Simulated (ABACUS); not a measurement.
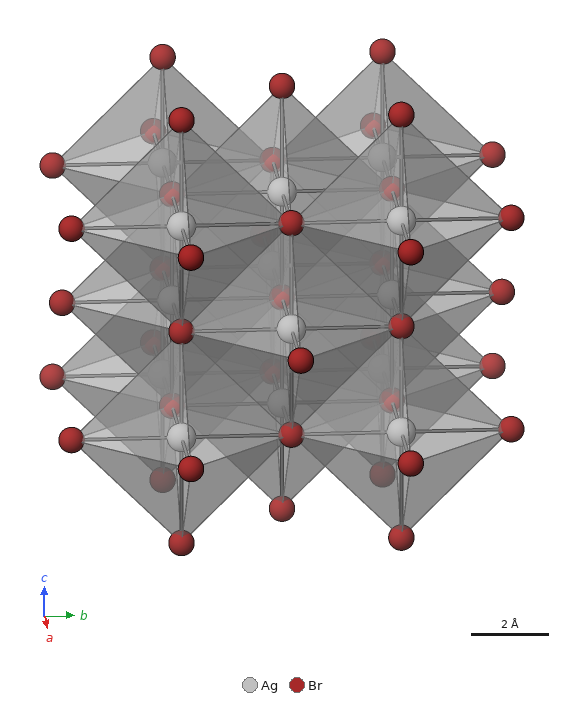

**Figure 1.** The structure as given in the input (polyhedral view of the cell 4 times as large as that of the calculation, set on its symmetry axes, seen at an oblique angle; polyhedra are completed across the faces of the cell).

**Run report: AgBr, geometry relaxation (part 1 of 3)**

AgBr (Fm-3m, 2 atoms in the cell), computed with Kohn-Sham DFT of a periodic cell, PBE, PseudoDojo NC SR 0.4.1 PBE standard, no spin polarisation (ABACUS 3.10.1).

The structure derives from an entry of the Crystallography Open Database.

**What the program printed**
```
ABACUS v3.10.1

               Atomic-orbital Based Ab-initio Computation at UStc

 ------------------------------------------------------------------------------------

 READING GENERAL INFORMATION
                           global_out_dir = OUT.AgBr/
                           global_in_card = INPUT
                               pseudo_dir = ./
                              orbital_dir = ./
                                    DSIZE = 4
                                    GSIZE = 1

 READING UNITCELL INFORMATION
                                    ntype = 2
                  lattice constant (Bohr) = 1.88973
              lattice constant (Angstrom) = 1

 READING ATOM TYPE 1
                               atom label = Ag
                      L=0, number of zeta = 2
                      L=1, number of zeta = 1
                      L=2, number of zeta = 1
             number of atom for this type = 1

 READING ATOM TYPE 2
                               atom label = Br
                      L=0, number of zeta = 1
                      L=1, number of zeta = 1
             number of atom for this type = 1

                        TOTAL ATOM NUMBER = 2
DIRECT COORDINATES
    atom                   x                   y                   z     mag                  vx                  vy                  vz
taud_Ag1            0.0000000000        0.0000000000        0.0000000000  0.0000        0.0000000000        0.0000000000        0.0000000000
taud_Br1            0.5000000000        0.5000000000        0.5000000000  0.0000        0.0000000000        0.0000000000        0.0000000000

                          Volume (Bohr^3) = 372.253
                             Volume (A^3) = 55.1621

 Lattice vectors: (Cartesian coordinate: in unit of a_0)
                   +0            +3.02137            +3.02137
             +3.02137                  -0            +3.02137
             +3.02137            +3.02137                  -0
 Reciprocal vectors: (Cartesian coordinate: in unit of 2 pi/a_0)
            -0.165488           +0.165488           +0.165488
            +0.165488           -0.165488           +0.165488
            +0.165488           +0.165488           -0.165488
 The esolver type has been set to : ksdft_lcao

                PAO radial cut off (Bohr) = 10

 Read in pseudopotential file is Ag.upf
                     pseudopotential type = NC
          exchange-correlation functional = PBE
                 nonlocal core correction = 1
                        valence electrons = 19
                                     lmax = 2
                           number of zeta = 4
                     number of projectors = 6
                           L of projector = 0
                           L of projector = 0
                           L of projector = 1
                           L of projector = 1
                           L of projector = 2
                           L of projector = 2
                PAO radial cut off (Bohr) = 10

 Read in pseudopotential file is Br.upf
                     pseudopotential type = NC
          exchange-correlation functional = PBE
                 nonlocal core correction = 1
                        valence electrons = 7
                                     lmax = 2
                           number of zeta = 2
                     number of projectors = 6
                           L of projector = 0
                           L of projector = 0
                           L of projector = 1
                           L of projector = 1
                           L of projector = 2
                           L of projector = 2
     initial pseudo atomic orbital number = 14

 SETUP THE ELECTRONS NUMBER
            electron number of element Ag = 19
      total electron number of element Ag = 19
            electron number of element Br = 7
      total electron number of element Br = 7
            AUTOSET number of electrons:  = 26
                           occupied bands = 13
                                   NLOCAL = 14
                                   NBANDS = 14
                                   NBANDS = 14
                                   NLOCAL = 14

%%%%%%%%%%%%%%%%%%%%%%%%%%%%%%%%%%%%%%%%%%%%%%%%%%%%%%%%%%%%%%%%%%%%%%%%%%%%%%%%%%%%%%%%%%%%%%%%%%%%%%%%%%
 Warning: the number of valence electrons in pseudopotential > 11 for Ag: [Kr] 4d10 5s1
 Pseudopotentials with additional electrons can yield (more) accurate outcomes, but may be less efficient.
 If you're confident that your chosen pseudopotential is appropriate, you can safely ignore this warning.
%%%%%%%%%%%%%%%%%%%%%%%%%%%%%%%%%%%%%%%%%%%%%%%%%%%%%%%%%%%%%%%%%%%%%%%%%%%%%%%%%%%%%%%%%%%%%%%%%%%%%%%%%%

 SETUP THE PLANE WAVE BASIS
 energy cutoff for charge/potential (unit:Ry) = 400
            fft grid for charge/potential = [ 54, 54, 54 ]
                        fft grid division = [ 2, 2, 2 ]
        big fft grid for charge/potential = [ 27, 27, 27 ]
                                     nbxx = 5103
                                     nrxx = 40824

 SETUP PLANE WAVES FOR CHARGE/POTENTIAL
                    number of plane waves = 50333
                         number of sticks = 1789

 PARALLEL PW FOR CHARGE/POTENTIAL
     PROC   COLUMNS(POT)             PW
        1            447          12582
        2            447          12582
        3            447          12582
        4            448          12587
 --------------- sum -------------------
        4           1789          50333
                            number of |g| = 442
                                  max |g| = 36.1498
                                  min |g| = 0.0821587

----------- Double Check Mixing Parameters Begin ------------
mixing_type: broyden
mixing_beta: 0.7
mixing_gg0: 1
mixing_gg0_min: 0.1
mixing_ndim: 8
----------- Double Check Mixing Parameters End ------------

 LATTICE VECTORS: (CARTESIAN COORDINATE: IN UNIT OF A0)
                   +0            +3.02137            +3.02137
             +3.02137                  -0            +3.02137
             +3.02137            +3.02137                  -0
                       right hand lattice = 1
                                   NORM_A = 4.27286
                                   NORM_B = 4.27286
                                   NORM_C = 4.27286
                           ALPHA (DEGREE) = 60
                           BETA  (DEGREE) = 60
                           GAMMA (DEGREE) = 60

 The lattice vectors have been changed (STRU_SIMPLE.cif)

(for optimal symmetric configuration:)
                             BRAVAIS TYPE = 3
                     BRAVAIS LATTICE NAME = 03. Cubic F (face-centered)
                                    ibrav = 3
                                    IBRAV = 3
                                  BRAVAIS = FACE CENTERED CUBIC
                       LATTICE CONSTANT A = 6.04274
Original cell was already a primitive cell.
                        ROTATION MATRICES = 48
              PURE POINT GROUP OPERATIONS = 48
                   SPACE GROUP OPERATIONS = 48
                              POINT GROUP = O_h
               POINT GROUP IN SPACE GROUP = O_h

 SETUP K-POINTS
                                    nspin = 1
                   Input type of k points = Monkhorst-Pack(Gamma)
                                   nkstot = 343
                       right hand lattice = 1
(for reciprocal lattice: )
                             BRAVAIS TYPE = 2
                     BRAVAIS LATTICE NAME = 02. Cubic I (body-centered)
                                    ibrav = 2
                       right hand lattice = 1
(for k-lattice: )
                             BRAVAIS TYPE = 2
                     BRAVAIS LATTICE NAME = 02. Cubic I (body-centered)
                                    ibrav = 2
                       right hand lattice = 1
                        ROTATION MATRICES = 48
                               nkstot_ibz = 20
K-POINTS REDUCTION ACCORDING TO SYMMETRY
     IBZ    DIRECT_X    DIRECT_Y    DIRECT_Z  WEIGHT  ibz2bz
       1  0.00000000  0.00000000  0.00000000  0.0029       0
       2  0.14285714  0.14285714  0.14285714  0.0233       1
       3  0.28571429  0.28571429  0.28571429  0.0233       2
       4  0.42857143  0.42857143  0.42857143  0.0233       3
       5  0.14285714  0.14285714  0.00000000  0.0175       8
       6  0.28571429  0.14285714  0.28571429  0.0700       9
       7  0.42857143  0.28571429  0.42857143  0.0700      10
       8 -0.42857143  0.42857143  0.42857143  0.0700      11
       9  0.42857143  0.28571429  0.28571429  0.0700      12
      10  0.28571429  0.14285714  0.14285714  0.0350      13
      11  0.28571429  0.28571429  0.00000000  0.0175      16
      12  0.42857143  0.42857143  0.14285714  0.0700      17
      13 -0.28571429  0.42857143  0.42857143  0.0700      18
      14 -0.42857143  0.28571429  0.28571429  0.0350      19
      15  0.42857143  0.42857143  0.00000000  0.0175      24
      16 -0.14285714  0.42857143  0.42857143  0.0350      25
      17  0.42857143  0.28571429  0.14285714  0.0700      66
      18 -0.42857143  0.42857143  0.28571429  0.1399      67
      19 -0.42857143  0.42857143  0.14285714  0.0700      74
      20 -0.28571429  0.42857143  0.28571429  0.0700      75

                               nkstot now = 20
[... K-POINTS DIRECT COORDINATES: 20 rows ...]

           k-point number in this process = 20
       minimum distributed K point number = 20
[... stars of the k points ...]

[... K-POINTS CARTESIAN COORDINATES: 20 rows ...]

[... K-POINTS DIRECT COORDINATES: 20 rows ...]

 SETUP PLANE WAVES FOR WAVE FUNCTIONS
     energy cutoff for wavefunc (unit:Ry) = 100
              fft grid for wave functions = [ 54, 54, 54 ]
                    number of plane waves = 7799
                         number of sticks = 511

 PARALLEL PW FOR WAVE FUNCTIONS
     PROC   COLUMNS(POT)             PW
        1            128           1950
        2            128           1951
        3            128           1951
        4            127           1947
 --------------- sum -------------------
        4            511           7799

 SET NONLOCAL PSEUDOPOTENTIAL PROJECTORS
 SET NONLOCAL PSEUDOPOTENTIAL PROJECTORS
 max number of nonlocal projetors among all species is 6

 -------------------------------------------
 SELF-CONSISTENT
 -------------------------------------------

 SETUP SEARCHING RADIUS FOR PROGRAM TO SEARCH ADJACENT ATOMS
                  longest orb rcut (Bohr) = 7
   longest nonlocal projector rcut (Bohr) = 1.94
                     search radius (Bohr) = 17.9
              searching radius is (Bohr)) = 17.9
         searching radius unit is (Bohr)) = 1.89
                         PeriodicBoundary = 1
                        Radius(unit:lat0) = 9.46
                                   glayer = [ 4, 4, 4 ]
                             glayer_minus = [ 3, 3, 3 ]

Find the coordinate range of the input atom(unit:lat0).
                                  min_tau = [ -18.1, -18.1, -18.1 ]
                                  max_tau = [ 21.1, 21.1, 21.1 ]
                                BoxNumber = [ 7, 7, 7 ]

 SETUP EXTENDED REAL SPACE GRID FOR GRID INTEGRATION
                          real space grid = [ 54, 54, 54 ]
                 big cell numbers in grid = [ 27, 27, 27 ]
             meshcell numbers in big cell = [ 2, 2, 2 ]
                        extended fft grid = [ 29, 29, 29 ]
                dimension of extened grid = [ 86, 86, 86 ]
                            UnitCellTotal = 125
              Atom number in sub-FFT-grid = 2
    Local orbitals number in sub-FFT-grid = 14
                                ParaV.nnr = 2355
                                 init_chg = atomic

 LCAO ALGORITHM --------------- ION=   1  ELEC=   1--------------------------------

 Density error is 0.04026398339
----------------------------------------------------------
     Energy           Rydberg                 eV
----------------------------------------------------------
 E_KohnSham     -341.4603303516      -4645.8061337442
 E_Harris       -342.0104697220      -4653.2911638758
 E_Fermi        0.4702704184         6.3983572913
----------------------------------------------------------

 LCAO ALGORITHM --------------- ION=   1  ELEC=   2--------------------------------

 Density error is 0.00892581569216
----------------------------------------------------------
     Energy           Rydberg                 eV
----------------------------------------------------------
 E_KohnSham     -341.4652699087      -4645.8733398667
 E_Harris       -341.4828581242      -4646.1126398150
 E_Fermi        0.4867499240         6.6225724679
----------------------------------------------------------

 LCAO ALGORITHM --------------- ION=   1  ELEC=   3--------------------------------

 Density error is 0.000965718773935
----------------------------------------------------------
     Energy           Rydberg                 eV
----------------------------------------------------------
 E_KohnSham     -341.4656738697      -4645.8788360380
 E_Harris       -341.4177969941      -4645.2274377270
 E_Fermi        0.4941900768         6.7238009390
----------------------------------------------------------

 LCAO ALGORITHM --------------- ION=   1  ELEC=   4--------------------------------

 Density error is 0.000183146343447
```

Run time: the PBE cell relaxation behind this (2 atoms in its input) needed 29 s of wall time on 4 MPI ranks of Intel Xeon Platinum 8488C (Sapphire Rapids). The host was shared with other jobs.
